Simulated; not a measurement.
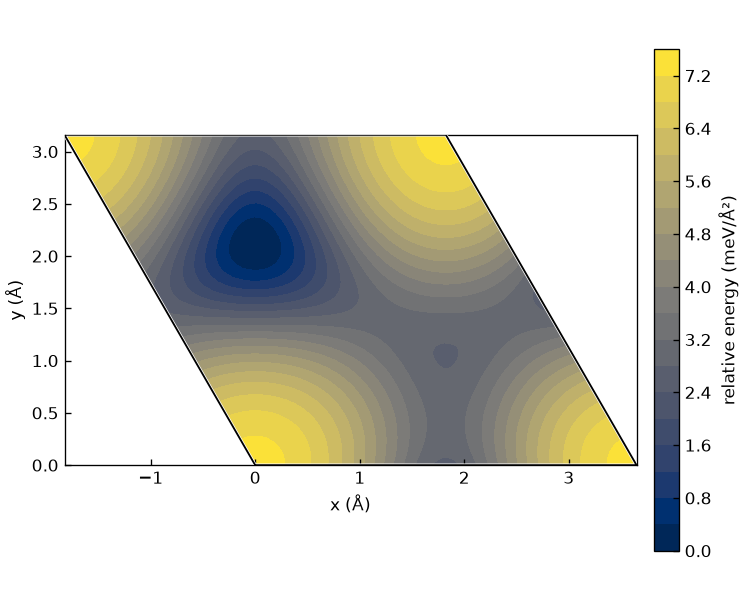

A bilayer of two ZrS₂ sheets (1T type) (6 atoms in the cell). 
- The upper layer of a bilayer is slid over the lower one; relaxed at each slide: the heights of all atoms; the origin of the map has S4 above S3.
- Places are given modulo a cell vector. The map is drawn in real space over the plane of the slide.
- The scan uses a 6 × 6 grid; 10 points were computed and 26 follow by symmetry.
- All energies are given in meV/Å² relative to the lowest grid point.
- Theory: DFT PBE+D3(BJ), scalar-relativistic, plane waves, PAW. Settings: cutoff 420 eV, k-mesh 9×9×1, gaussian smearing 0.05 eV, no spin polarisation.

In the figure: filled contours, the outline of one cell of the plane. Between grid points the surface is interpolated.

The lowest grid point is at (2/6, 4/6) of the cell vectors. The highest grid point, (0/6, 0/6) of the cell vectors, lies 7.4 meV/Å² above the lowest. Facing atoms of the upper layer at the lowest point: S above S of a deeper plane, the Zr behind them above Zr; at the highest: S above S, the Zr behind them above S. The relaxed distance between the facing planes is 2.83 Å at the lowest and 3.36 Å at the highest point.

The scan is repeated rigidly (the distance between the facing planes is held at 3.64 Å); all else is set up alike. At a held distance the lowest stacking need not be the one that binds best once the distance relaxes.

> How does the landscape change?

The lowest place stays at (2/6, 4/6) of the cell vectors. The span from the lowest to the highest grid point shrinks from 7.4 to 1.2 meV/Å². In the new map: facing atoms of the upper layer at the lowest point: S above S of a deeper plane, the Zr behind them above Zr; at the highest: S above S, the Zr behind them above S.

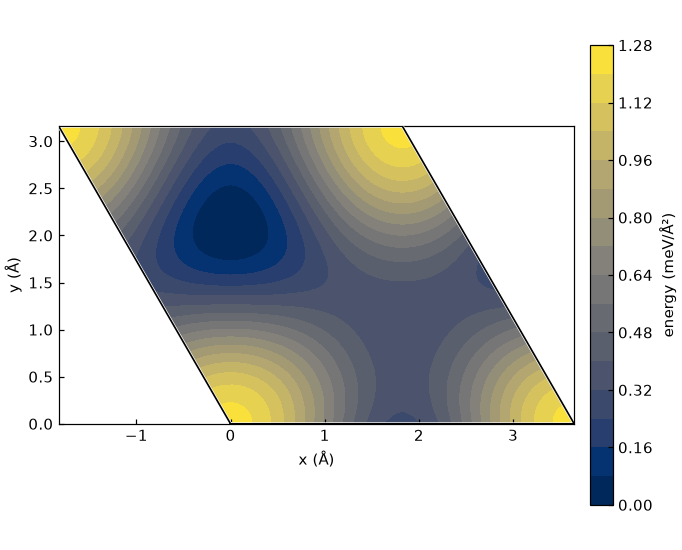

The map after the change, on a colour scale of its own. Drawn: filled contours, the outline of one cell of the plane. Between grid points the surface is interpolated.

PAW datasets: the set soft_1.

Of two timed runs behind this (inputs of 6 atoms), the shorter took 4.5 min of wall time and the longer 19 min, on one thread of Arm Neoverse V1. Launch command: `dft run input.yaml --threads 1 --pin off --max-ram 3072MiB --backend cpu --events-out ev --progress --plain --runs-dir out`. The hosts were shared with other jobs. The program was a development build.
